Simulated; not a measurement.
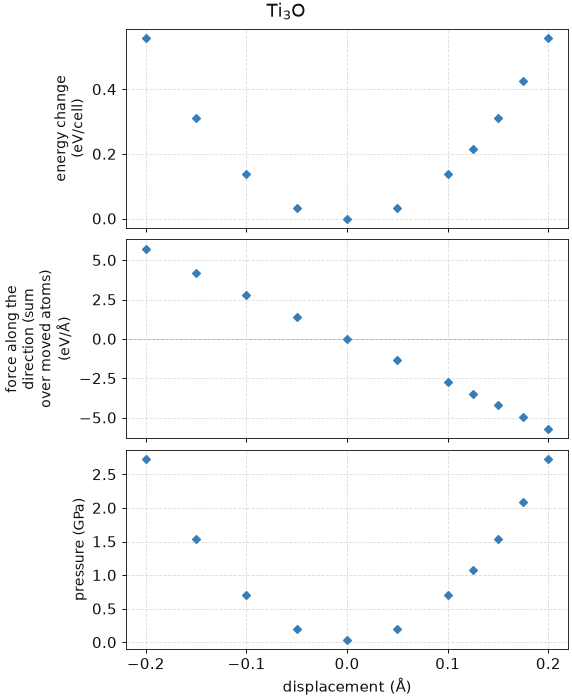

The figure shows the energy change, force along the direction (sum over moved atoms) and pressure against displacement for Ti₃O, space group P6_3/mcm (No. 193).

The given structure:
```yaml
crystal:
  lattice:
    - [5.06549, 0.00000, 0.00000]
    - [-2.53275, 4.38685, 0.00000]
    - [0.00000, 0.00000, 4.84582]
  atoms:
    - { symbol: Ti, position: [0.00000, 0.67081, 0.75000] }
    - { symbol: Ti, position: [0.00000, 0.32919, 0.25000] }
    - { symbol: Ti, position: [0.67081, 0.00000, 0.75000] }
    - { symbol: Ti, position: [0.67081, 0.67081, 0.25000] }
    - { symbol: Ti, position: [0.32919, 0.32919, 0.75000] }
    - { symbol: Ti, position: [0.32919, 0.00000, 0.25000] }
    - { symbol: O, position: [0.00000, 0.00000, 0.50000] }
    - { symbol: O, position: [0.00000, 0.00000, 0.00000] }
```

How it was computed, with an electronic-structure code: all atoms of one element of a crystal moved along a line, all else fixed, by plane-wave density functional theory with PAW datasets, free energies less that of the undisturbed cell, pressure positive in compression; scalar-relativistic. Level: PBEsol, no spin polarisation.

- wave cutoff: 420 eV
- k mesh: 12×12×8
- occupations: Gaussian
- smearing width: 0.15 eV
- k shift: (0, 0, 0) (mesh steps)
- start: relaxed
- moved element: O
- direction: (0.4045, −0.7006, 0.5878) (Cartesian unit vector)

The points at displacement −0.15, −0.05, 0.1 and 0.2 follow from computed ones by symmetry.

Is the given structure stable along this path?

Answer. Yes: the energy rises on both sides of the starting structure, which is therefore a minimum along this path.

How does the force along the direction (sum over moved atoms) vary with displacement?

Answer. It falls from 5.7 eV/Å at displacement −0.200 Å to −5.7 eV/Å at 0.200 Å, and changes sign near 0.000 Å.

Read off the course of the pressure.

Answer. It goes from 2.726 GPa at displacement −0.200 Å to 2.726 GPa at 0.200 Å, not monotonically, with a low of 0.036 GPa at 0.000 Å.

Keep in mind: no spin polarisation, a magnetic state may lie lower.

Run times: 7 of the runs behind this (PBEsol single point; inputs of 8 atoms) took 12 to 60 s of wall time each (median 58 s), on 2 threads of AMD EPYC 7R43 (Zen 3). Launch command: `dft run input.yaml --threads 2 --pin off --max-ram 5120MiB --backend cpu --events-out ev --progress --plain --runs-dir out`. The hosts were shared with other jobs. The program was a development build.
